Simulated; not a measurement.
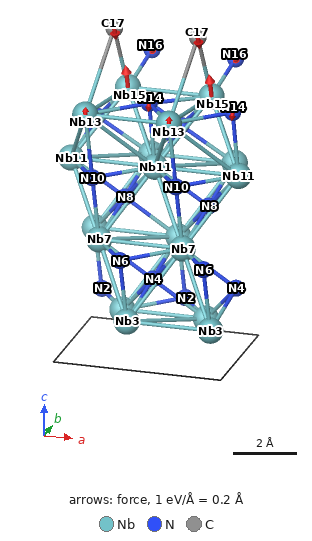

Starting geometry of a slab of composition Nb₈CN₈ (cut from the P6_3/mmc phase) with the computed forces as red arrows. A ball-and-stick model of the 2 × 1 repeat of the cell, outlined in the plane, without the vacuum (origin shifted), seen from a free direction.

Case: C put at a hollow Nb-N-N site. The slab is the (1 0 1) face of NbN with C on it. 8 atoms are held fixed.

The calculation used an electronic-structure code, DFT PBEsol, scalar-relativistic, plane waves, PAW. (plane-wave cutoff 420 eV; k-point mesh 10 × 5 × 1; occupations gaussian; smearing width 0.1 eV; no spin polarisation; dipole correction; atoms relaxed in a fixed cell; force threshold 0.03 eV/Å; at most 70 steps)

Question: What follows when this structure is relaxed?

Answer: It isn't relaxed: the largest force vector, on a Nb atom, is 4.00 eV/Å. The final displacements follow the starting forces only in part (cosine between the two patterns 0.32). The atom that moves furthest is the C atom (1.42 Å at 40° to the normal (−c side)). By element the largest moves are C 1.42 Å, Nb 0.13 Å, N 0.11 Å. The cell doesn't change. Among the contacts that change: C–N 2.707 → 1.389 Å, C–Nb 3.232 → 2.240 Å, C–Nb 2.415 → 2.046 Å, Nb–Nb 3.189 → 3.065 Å. New near contacts form, among them: C–N (2.71 → 1.39 Å). Bond angles that change, for instance: Nb–N–Nb 92.8° → 85.3°, Nb–N–Nb 94.5° → 99.5°, Nb–N–Nb 178.8° → 174.0°. Over 16 accepted moves (17 points after the start) the energy falls by 2.882 eV per cell of the calculation. The largest force component left free by the constraints goes from 3.9 to 0.009 eV/Å. The line search rejected the trial step at point 11 of the run, counted from 0.

Limits of the set-up: the periodic images lie only 3.0 Å apart, so the values are limited by the cell's size.

The PBEsol relaxation behind this (17 atoms in its input) needed 16 min (wall time) on 4 threads of Arm Neoverse V2, with a peak memory of 1.8 GiB. Command: `dft run input.yaml --threads 4 --pin off --max-ram 10240MiB --backend cpu --events-out ev --progress --plain --runs-dir out`. The host was shared, and the program was a development build.
